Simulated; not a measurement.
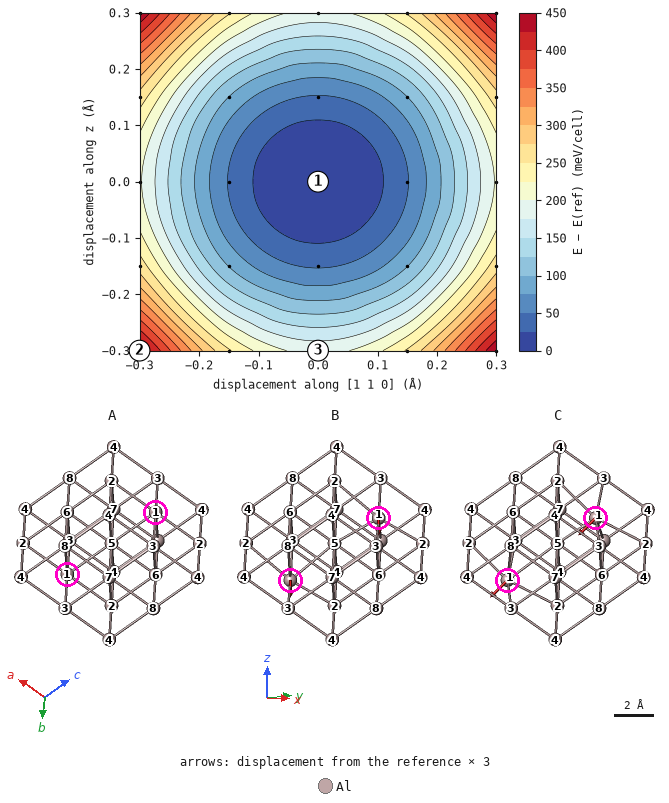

Energy scan for solid Al (Im-3m), in which Al1 (one in each cell of 8 atoms) is moved over the plane of the Cartesian directions [1 1 0] and z, all else fixed. The map is interpolated between the computed points (dots). The frames are shuffled; each belongs to one numbered point. The picture is a ball-and-stick view of the cell of the calculation, seen nearly along the normal of the scanned plane. The ringed atoms are those of the scanned coordinates. Red arrows: displacements from the reference.

Theory: DFT PBEsol, scalar-relativistic, plane waves, PAW. Set-up: plane-wave cutoff 420 eV; k-point mesh 14 × 14 × 14; occupations gaussian; smearing width 0.15 eV; no spin polarisation. Energies (free energies at the smearing named) are counted from the relaxed crystal.

Question: Which frame belongs to which numbered point?

Answer: Point 1 is frame A, at (0.00, 0.00) and 0 meV/cell; 2 is frame C, at (−0.30, −0.30) and 449 meV/cell; 3 is frame B, at (0.00, −0.30) and 192 meV/cell. In pairs of (displacement along [1 1 0] (Å); displacement along z (Å)): the lowest computed point lies at (0.00, 0.00) (0 meV/cell), the highest at (−0.30, −0.30), (0.30, 0.30), (0.30, −0.30), (−0.30, 0.30) (449 meV/cell).  Over the ranges scanned the energy rises by about as much along both axes.

Cost: 9 of the runs behind this (PBEsol single point; inputs of 8 atoms) needed 6.5 to 90 s of wall time each (median 39 s), on 2 threads of Arm Neoverse V2. Launch command: `dft run input.yaml --threads 2 --pin off --max-ram 5120MiB --backend cpu --events-out ev --progress --plain --runs-dir out`. The hosts were shared with other jobs. The program was a development build.
